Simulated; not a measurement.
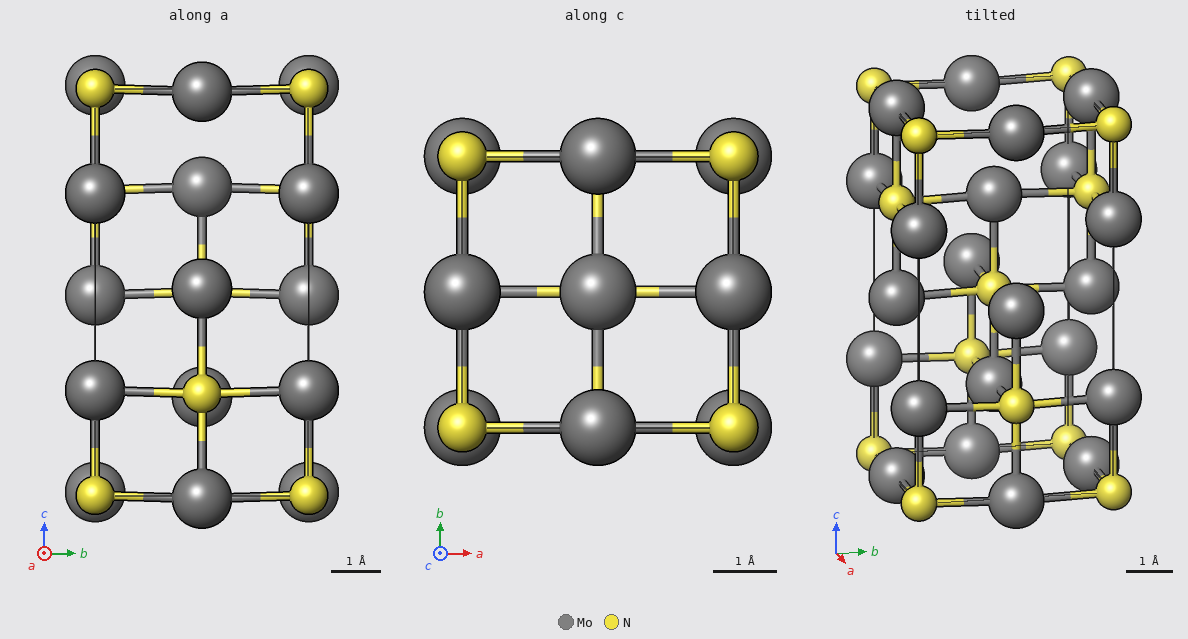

The figure gives a ball-and-stick picture of the atoms, viewed along the a axis, along the c axis and slightly off an axis. One conventional unit cell is framed, with atoms on its boundary repeated. Cell: a = 4.362 Å, b = 4.362 Å, c = 8.308 Å, α = 90.00°, β = 90.00°, γ = 90.00°.

Notes on the structure:

- The stoichiometry is Mo2N.
- It is body-centred tetragonal, space group I4_1/amd (No. 141).
- The cell has 12 atoms, namely 8 Mo, 4 N.
- Mo bonds to three N in a T-shaped arrangement at about 2.1 Å. The N atoms are each bonded to six Mo in an octahedral arrangement at about 2.1 Å. Some metal-metal contacts may not be counted.
- The bonds build a three-dimensional framework.

It derives from a structure as deposited in the Crystallography Open Database. Earlier steps of the study, as a rule a relaxation of our own, may have changed the cell and positions, so they can lie some per cent off the listed ones. The program was used for an electronic-structure calculation on it.

At this level of theory the run's own cell isn't at rest (stretched, at -21 GPa), so its distances can differ from those at equilibrium, the more so the softer the solid.

Timing: the PBE single point behind this (6 atoms in its input) needed 29 s (wall time) on one thread of Arm Neoverse V2, with a peak memory of 0.58 GiB. Command: `dft run input.yaml --threads 1 --pin off --max-ram 2560MiB --backend cpu --events-out ev --progress --plain --runs-dir out`. The host was shared, and the program was a development build.
